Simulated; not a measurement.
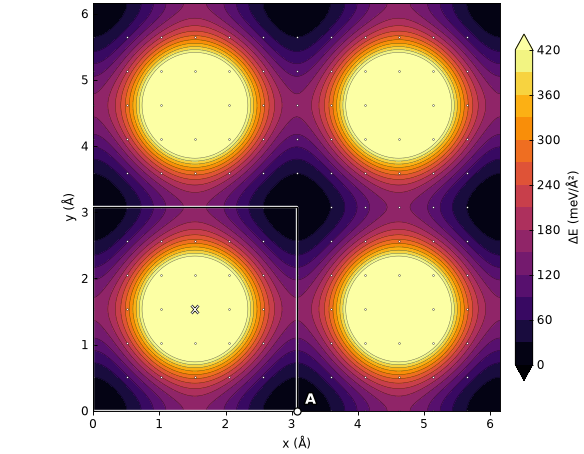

HfCo (Pm-3m, No. 221; 6 atoms in the cell). Gamma surface: rigid slide across a plane, one fault a cell; the plane is (1 0 0) of the conventional cell, and the faces at the cut hold Co and Hf. Places are given modulo a cell vector. The map is drawn in real space over the plane of the slide. Nothing is relaxed (rigid halves, spacing across the cut fixed). The scan uses a 6 × 6 grid; 9 points were computed and 26 follow by symmetry. At 1 point there is no value (left out of the scan, as a rule where atoms come close). All energies are given in meV/Å² relative to the lowest grid point. The runs have no spin polarisation; a magnetic state may lie lower. Method: DFT LDA, scalar-relativistic, plane waves, PAW. Settings: cutoff 520 eV, k-mesh 14×14×5 in the order of the run's cell vectors, gaussian smearing 0.15 eV, no spin polarisation.

In the figure: filled contours, crosses at grid points without a value, dots at the grid points, the outline of one cell of the 2 × 2 shown, one colour for all values above the top of the scale, the point A. Between grid points the surface is interpolated.

**Find the lowest pass out of the well at A.**

The easiest path leads from the well at (0/6, 0/6) of the cell vectors to its copy one period on. Its highest point lies about 156 meV/Å² above the bottom of the first well on the interpolated surface, at (0/6, 3/6) of the cell vectors. The start is the relaxed structure and all else is held, so a fully relaxed path at this level can only be lower.

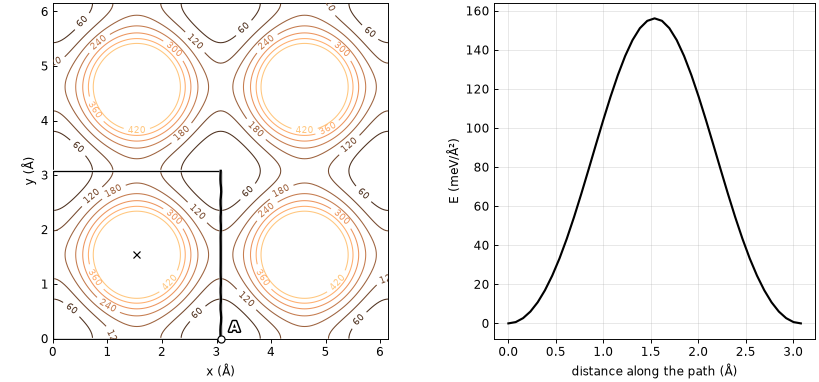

In the figure: contour lines labelled in meV/Å² (none above 420), crosses at grid points without a value, a line along the lowest path, the outline of one cell of the 2 × 2 shown, the energy along the path at the right. Between grid points the surface is interpolated.

Cost: the run behind this (6 atoms in its input) took 27 min (wall time) on 4 threads of Arm Neoverse N1. Launch command: `dft run input.yaml --threads 4 --pin off --max-ram 8192MiB --backend cpu --events-out ev --progress --plain --runs-dir out`. The host was shared, and the program was a development build.
